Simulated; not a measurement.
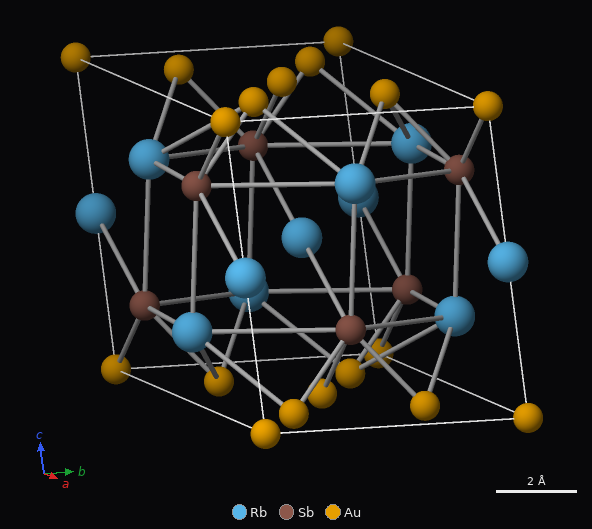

The image is a ball-and-stick drawing of a crystal, viewed slightly off an axis. The frame is the conventional unit cell; atoms at its boundary are shown with their periodic copies.

Unit-cell dimensions: a = 10.68 Å, b = 7.05 Å, c = 8.03 Å, α = 90.00°, β = 110.95°, γ = 90.00°.

Bonds are drawn for Au–Rb up to 3.91 Å, Au–Sb up to 3.40 Å, Rb–Sb up to 4.28 Å (cut-off distances).

The composition is Rb3Sb2Au3.

Q: Identify the Bravais lattice.

A: Base-centred monoclinic.

Q: Which of the 230 space groups is it?

A: C2/m (No. 12), with Rb on 2c, Rb on 4i, Sb on 4i, Au on 4e and Au on 2a.

The structure was taken from a structure as deposited in the Crystallography Open Database. The cell was then strained or its atoms displaced on purpose. The program was used for an electronic-structure calculation on it.

At this level of theory the cell isn't at rest (force components up to 0.7 eV/Å), so its distances can differ from those at equilibrium, the more so the softer the solid.

The PBE single point behind this (8 atoms in its input) took 74 s of wall time on one thread of Arm Neoverse V2, with a peak memory of 1.1 GiB. Launch command: `dft run input.yaml --threads 1 --pin off --max-ram 2560MiB --backend cpu --events-out ev --progress --plain --runs-dir out`. The host was shared, and the program was a development build.
